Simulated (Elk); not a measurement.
## ZrOs: single-point calculation

System: ZrOs (Pm-3m, 2 atoms in the cell).
Method: DFT, LDA (Perdew-Wang), all-electron APW+lo, Dirac cores, scalar-relativistic bands; ground state, no spin polarisation (Elk 11.2.3 (patched build)).

The structure derives from an entry of the Crystallography Open Database.

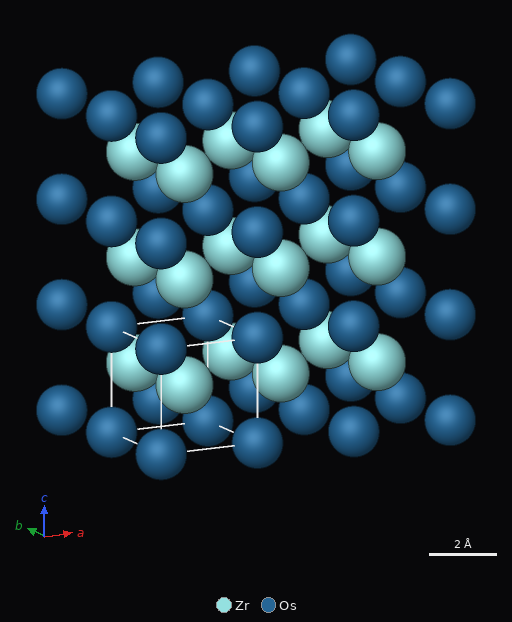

Figure 1. The input geometry (spheres-only view of the cell of the calculation, repeated 3 × 2 × 3, seen at an oblique angle).

## Summary

```json
{"quantity": "outcome", "value": "converged"}
{"quantity": "space group (tolerance 0.01 Å)", "value": "Pm-3m (221)"}
{"quantity": "total energy", "value": "−20867.488315 hartree"}
{"quantity": "Fermi energy", "value": "0.459515 hartree"}
{"quantity": "hardware", "value": "1 thread of Arm Neoverse V2, 24 GiB of memory available, shared host"}
{"quantity": "wall time", "value": "13 s"}
{"quantity": "peak memory", "value": "0.06 GiB"}
```

## Notes

Spin–orbit coupling is left out, which matters for Os.

## The input (elk.in)
```
tasks
  0

xctype
  3

rgkmax
  7.5

gmaxvr
  14.0

lmaxapw
  9

lmaxo
  7

lmaxi
  2

nrmtscf
  1.5

lradstp
  4

nempty
  5

epspot
  1e-06

epsengy
  0.0001

maxscl
  150

swidth
  0.001

sppath
  './'

avec
  6.16617634465 0.00000000000 0.00000000000
  0.00000000000 6.16617634465 0.00000000000
  0.00000000000 0.00000000000 6.16617634465

atoms
  2
  'Zr.in'
  1
  0.500000000000 0.500000000000 0.500000000000   0.000 0.000 0.000
  'Os.in'
  1
  0.000000000000 0.000000000000 0.000000000000   0.000 0.000 0.000

ngridk
  8 8 8
```

Command:
```bash
OMP_NUM_THREADS=1 elk
```

## Standard output
```
┌─────────────────────────────────┐
│ Elk code version 11.2.3 started │
└─────────────────────────────────┘

┌──────────────────┐
│ Current task : 0 │
└──────────────────┘

Info(findsymcrys): atomic basis shift (lattice) :
  0.5000000000      0.5000000000      0.5000000000
See GEOMETRY.OUT for new atomic positions

┌──────────────────┐
│ Elk code stopped │
└──────────────────┘
```

## INFO.OUT (set-up, first and last loops)
```
┌─────────────────────────┐
│ Elk code version 11.2.3 │
└─────────────────────────┘

All units are atomic (Hartree, Bohr, etc.)

┌─────────────────────────────────────────────────┐
│ Ground-state run starting from atomic densities │
└─────────────────────────────────────────────────┘

Lattice vectors :
   6.166176345       0.000000000       0.000000000
   0.000000000       6.166176345       0.000000000
   0.000000000       0.000000000       6.166176345

Reciprocal lattice vectors :
   1.018975935       0.000000000       0.000000000
   0.000000000       1.018975935       0.000000000
   0.000000000       0.000000000       1.018975935

Unit cell volume      :    234.4486965
Brillouin zone volume :    1.058014897

Muffin-tin inner radius fraction :   0.1000000000E-01

Nuclei treated as point charges

Species : 1 (Zr)
 parameters loaded from : Zr.in
 name : zirconium
 nuclear charge    :   -40.00000000
 electronic charge :    40.00000000
 atomic mass :    166291.1793
 muffin-tin radius :    2.370000000
 number of radial points in muffin-tin :    897
 inner part over the whole radius :   0.9671069190E-02
 number on inner part of muffin-tin    :    641
 approximate nuclear radius :   0.8202877663E-04
 number of mesh points to nuclear radius :    330
 atomic positions (lattice), magnetic fields (Cartesian) :
  1 :   0.00000000  0.00000000  0.00000000    0.00000000  0.00000000  0.00000000

Species : 2 (Os)
 parameters loaded from : Os.in
 name : osmium
 nuclear charge    :   -76.00000000
 electronic charge :    76.00000000
 atomic mass :    346768.0767
 muffin-tin radius :    2.550000000
 number of radial points in muffin-tin :   1049
 inner part over the whole radius :   0.9722125060E-02
 number on inner part of muffin-tin    :    757
 approximate nuclear radius :   0.1019601503E-03
 number of mesh points to nuclear radius :    411
 atomic positions (lattice), magnetic fields (Cartesian) :
  1 :   0.50000000  0.50000000  0.50000000    0.00000000  0.00000000  0.00000000

Total number of atoms per unit cell :    2
Total muffin-tin volume :    125.2172984
 ratio of muffin-tin to unit cell volume :   0.5340925339

Spin treatment :
 spin-unpolarised

Number of Bravais lattice symmetries :   48
Number of crystal symmetries         :   48
Crystal has inversion symmetry
Real symmetric eigensolver will be used

k-point grid :      8     8     8
k-point offset :    0.000000000       0.000000000       0.000000000
k-point set is reduced with full crystal symmetry group
Total number of k-points :       35

Muffin-tin radius times maximum |G+k| :    7.500000000
 using average radius
Maximum |G+k| for APW functions       :    3.048780488
Maximum (1/2)|G+k|²                   :    4.647531231
Maximum |G| for potential and density :    14.00000000
Constant for pseudocharge density :    9
 order of it for each species :   16  16
 order of it for pair densities of each species (exact exchange by exxq0 0: 17) :   10  12
Radial integration step length :    4

G-vector grid sizes :     28    28    28
Number of G-vectors :    10827

Maximum angular momentum used for
 APW functions            :    9
 outer part of muffin-tin :    7
 inner part of muffin-tin :    2

Total nuclear charge    :   -116.0000000
Total core charge       :    74.00000000
Total valence charge    :    42.00000000
Total excess charge     :    0.000000000
Total electronic charge :    116.0000000

Effective Wigner radius, rₛ :   0.7843328557

Number of empty states         :     10
Total number of valence states :     32
Total number of core states    :     74

Third-order local-orbitals added for an l without core states : T
Total number of local-orbitals :     52

Exchange-correlation functional :      3     0     0
 Perdew-Wang/Ceperley-Alder, Phys. Rev. B 45, 13244 (1992)
 gradient requirement :    0
 local density approximation (LDA)

Smearing type :    3
 Fermi-Dirac
Smearing width :   0.1000000000E-02
Effective electronic temperature (K) :    315.7750248

Mixing type :    3
 Broyden mixing, J. Phys. A: Math. Gen. 17, L317 (1984)

Kohn-Sham potential initialised from atomic data

┌──────────────────────────────┐
│ Self-consistent loop started │
└──────────────────────────────┘

┌─────────────────┐
│ Loop number : 1 │
└─────────────────┘

Energies :
 Fermi                       :     0.30736831692078
 sum of occupied eigenvalues :     -12722.381278325
 electron kinetic            :      23307.935401027
 core electron kinetic       :      22493.490365865
 Coulomb                     :     -43734.785964481
 Coulomb potential           :     -35443.397547907
 nuclear-nuclear             :     -2092.3563861026
 electron-nuclear            :     -47888.303748980
 Hartree                     :      6245.8741706009
 Madelung                    :     -26013.087190528
 xc potential                :     -586.91913144556
 exchange                    :     -429.75227222240
 correlation                 :     -11.597862906912
 electron entropic           :    -0.64672832031194E-04
 total energy                :     -20868.200763256

Charges :
 core                        :    74.00000000
 valence                     :    42.00000000
 interstitial                :    4.118035370
 muffin-tins (core leakage)
  species : 1 (Zr)
   atom 1                    :    37.39563125     (  0.1452647812E-04)
  species : 2 (Os)
   atom 1                    :    74.48633338     ( -0.8824303279E-06)
 total in muffin-tins        :    111.8819646
 total calculated charge     :    115.9996189
 total charge                :    116.0000000
 error                       :   0.3810835252E-03

[... loops left out ...]

┌──────────────────┐
│ Loop number : 17 │
└──────────────────┘

Energies :
 Fermi                       :     0.45951488903386
 sum of occupied eigenvalues :     -12710.353249907
 electron kinetic            :      23315.748520784
 core electron kinetic       :      22495.202731790
 Coulomb                     :     -43741.566683765
 Coulomb potential           :     -35440.030101513
 nuclear-nuclear             :     -2092.3563861026
 electron-nuclear            :     -47905.523839650
 Hartree                     :      6256.3135419878
 Madelung                    :     -26021.551633008
 xc potential                :     -586.07166917859
 exchange                    :     -430.06492970086
 correlation                 :     -11.605120953634
 electron entropic           :    -0.10090120709677E-03
 total energy                :     -20867.488314537

Charges :
 core                        :    74.00000000
 valence                     :    42.00000000
 interstitial                :    3.978274191
 muffin-tins (core leakage)
  species : 1 (Zr)
   atom 1                    :    37.48459623     (  0.1378738882E-04)
  species : 2 (Os)
   atom 1                    :    74.53712958     ( -0.8934313627E-06)
 total in muffin-tins        :    112.0217258
 total calculated charge     :    115.9996203
 total charge                :    116.0000000
 error                       :   0.3796529218E-03

┌──────────────────────────────┐
│ Self-consistent loop stopped │
└──────────────────────────────┘

Wrote STATE.OUT
```

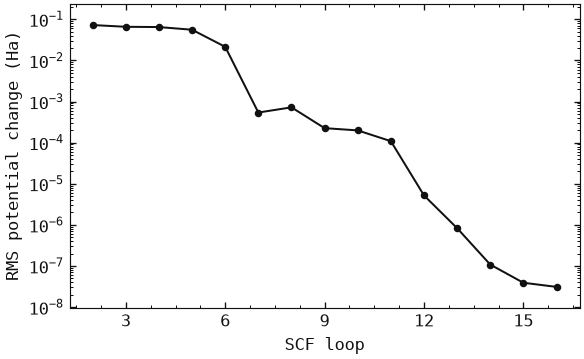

Figure 2. Convergence of the self-consistent field: RMS potential change against the SCF loop. The residual falls almost steadily, with no more than small rises.
